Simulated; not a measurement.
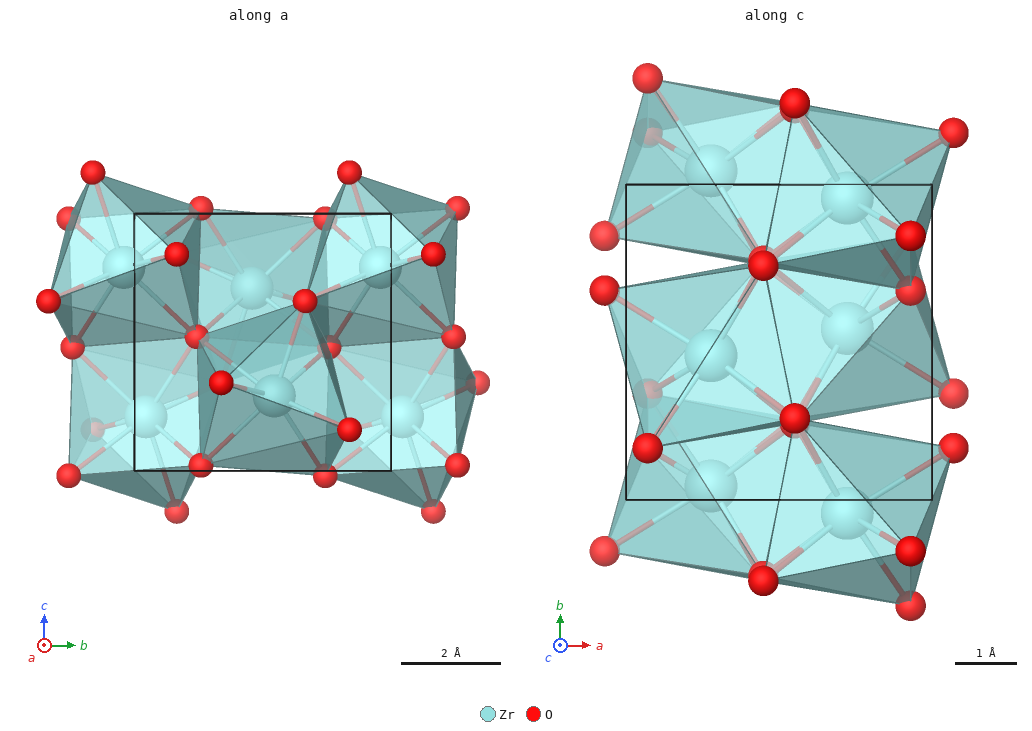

Polyhedral drawing of the structure, looking along the a axis and along the c axis. The conventional unit cell is drawn as a box. A few atoms beyond the faces are included.

ZrO$_{2}$, space group P2_1/c (No. 14), a = 5.13 Å, b = 5.21 Å, c = 5.30 Å, α = 90.00°, β = 99.62°, γ = 90.00°.

Theory: DFT PBEsol, scalar-relativistic, plane waves, PAW. Numerical settings: an energy cutoff of 420 eV, k-points about 0.21 Å⁻¹ apart, no spin polarisation.

Question: What is the electronic character?

Answer: An insulator at this level, with a gap of 3.59 eV on the k-mesh (the true edges may lie between mesh points, so the gap can be somewhat smaller).

Question: What is the clamped-ion dielectric constant?

Answer: ε∞ averages 5.3.

The cell started as a structure listed in the Materials Project. Earlier steps of the study, as a rule a relaxation of our own, may have changed the cell and positions, so they can lie some per cent off the listed ones. The program was used for an electronic-structure calculation on it.
